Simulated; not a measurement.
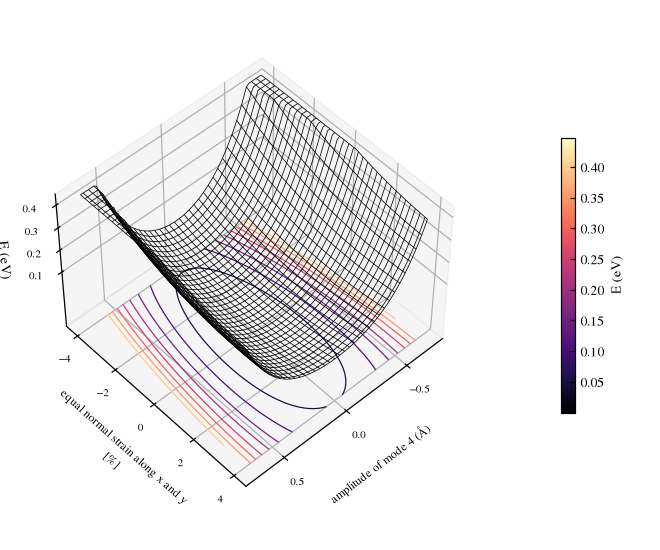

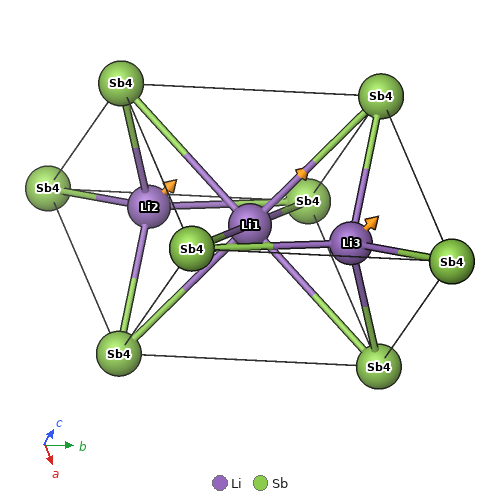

Energy landscape of Li3Sb (Fm-3m, No. 225; 4 atoms in the cell). The energy is mapped over a normal mode and a strain (zone-centre modes of the 4-atom cell of this scan) (x, y and z along the cube axes). The first coordinate is: amplitude of mode 4 (183 cm⁻¹), largest displacement in the unstrained cell; the second: equal normal strain along x and y. Nothing is relaxed (the pattern is fixed in fractional coordinates). Grid: 11 × 7 points; 42 points were computed and 35 follow by symmetry. Points are written as (first, second). All energies are given in eV per cell relative to the lowest grid point. These are results of DFT LDA, scalar-relativistic, plane waves, PAW, not measurements. Settings: cutoff 520 eV, k-mesh 8×8×8, gaussian smearing 0.05 eV, no spin polarisation.

Drawn: a relief with its contours projected below, the highest walls cut off. Between grid points the surface is interpolated. The second picture is the structure at the lowest point

> Summarise what can be read from the map.

The lowest grid point is at (0.00 Å, 0.00 %). It is the only kind of minimum in the scanned range. The highest grid point, (−0.70 Å, −4.00 %), lies 0.686 eV above the lowest. The gap on the k-mesh is 0.8 eV at the lowest point and runs from 0.6 to 0.8 eV over the map.

The input of one point:

```yaml
crystal:
  lattice:
    - [0.0, 3.1904119868, 3.1904119868]
    - [3.1904119868, 0.0, 3.1904119868]
    - [3.1904119868, 3.1904119868, 0.0]
  atoms:
    - { symbol: Li, position: [0.5, 0.5, 0.5] }
    - { symbol: Li, position: [0.25, 0.25, 0.25] }
    - { symbol: Li, position: [0.75, 0.75, 0.75] }
    - { symbol: Sb, position: [0.0, 0.0, 0.0] }
basis:
  ecutwfc: 520.0
kpoints:
  mp_grid: { grid: [8, 8, 8] }
hamiltonian:
  xc: lda
scf:
  occupations: { method: gaussian, width: 0.05 }
output:
  forces: true
  stress: true
  eigenvalues: true
```

Each point was launched as `dft run input.yaml --threads 1 --pin off --max-ram 2048MiB --backend cpu --events-out ev --progress --plain --runs-dir out`. Time for the 42 points that were run: 8.8 min on 1 thread of Arm Neoverse V1, with other jobs on the host.
